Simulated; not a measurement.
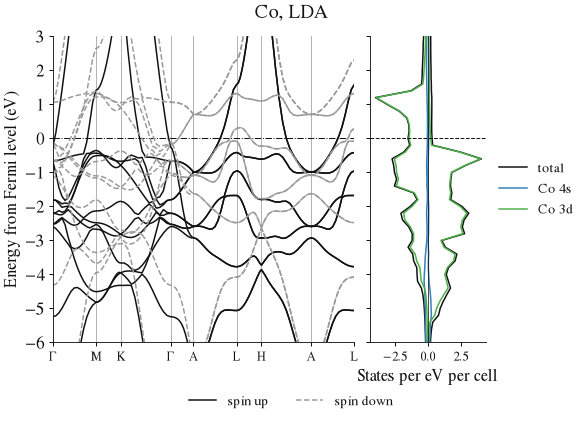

Write a caption that states what the plot shows.

Band structure and density of states of Co, space group P6_3/mmc, 2 atoms in the cell. Computed with an electronic-structure code: DFT, LDA, PAW with the program's default frozen-core files, scalar-relativistic, spin-polarised, 17×17×9 k mesh, 420 eV cutoff. Energies are counted from the Fermi level. The path runs straight from each named point to the next. The partial curves are projected on Löwdin-orthogonalised atomic shells. Spin-down states are drawn negative.

A metal: 2 spin-up and 4 spin-down bands cross the Fermi level along this path. At A the nearest levels lie 0.99 eV below and 0.71 eV above the Fermi level. The density of states at the Fermi level is about 1.8 per eV and cell (mean within 0.25 eV), or 0.88 per atom. By projected weight, the states within 0.3 eV of the Fermi level are Co 3d almost alone.

The cell is at −14 GPa in this functional.

The run behind this (2 atoms in its input) took 23 s of wall time on one thread (processor not recorded). The command was `dft run input.yaml --threads 1 --pin off --max-ram 3072MiB --backend cpu --events-out ev --progress --plain --runs-dir out`. The program was a development build.
